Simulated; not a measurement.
System: CsHO, space group Cmc2_1 (No. 36), 6 atoms in the cell.

```xyz
6
Lattice="2.1400 -5.6282 0.0000 2.1400 5.6282 0.0000 0.0000 0.0000 4.4387" Properties=species:S:1:pos:R:3 pbc="T T T"
Cs    2.1400   -4.0624    3.2778
Cs    2.1400    4.0624    1.0584
H     2.1400   -0.3627    2.6873
H     2.1400    0.3627    0.4679
O     2.1400   -1.0267    3.3994
O     2.1400    1.0267    1.1800
```

DFT, r2SCAN+rVV10, plane waves, PAW, no spin polarisation, 8×8×6 k mesh, 500 eV cutoff.

What will the density of states look like?

There is a gap; over the k points computed it is 4.39 eV (indirect; the smallest direct gap is 4.46 eV). The upper group of valence states starts about 0.8 eV under the valence-band top, with a gap beneath it; it holds about 8 electrons a cell. Within the window shown, the tallest peak of the filled states lies 0.3 eV under the valence-band top, at about 14 states per eV and cell.

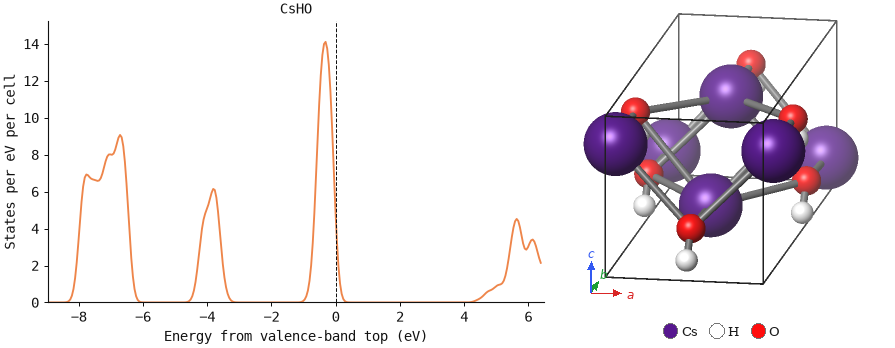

Density of states, beside the structure. Energies are counted from the top of the valence band. The curve is built from the levels of the k mesh with Gaussians 0.3 eV wide, which also blur the band edges.

Run time: the r2SCAN+rVV10 single point behind this (6 atoms in its input) took 33 s of wall time on 2 threads of Arm Neoverse V2. Launch command: `dft run input.yaml --threads 2 --pin off --max-ram 2211MiB --backend cpu --events-out ev --progress --plain --runs-dir out`. The host was shared, so the time is rough. The program was a development build.
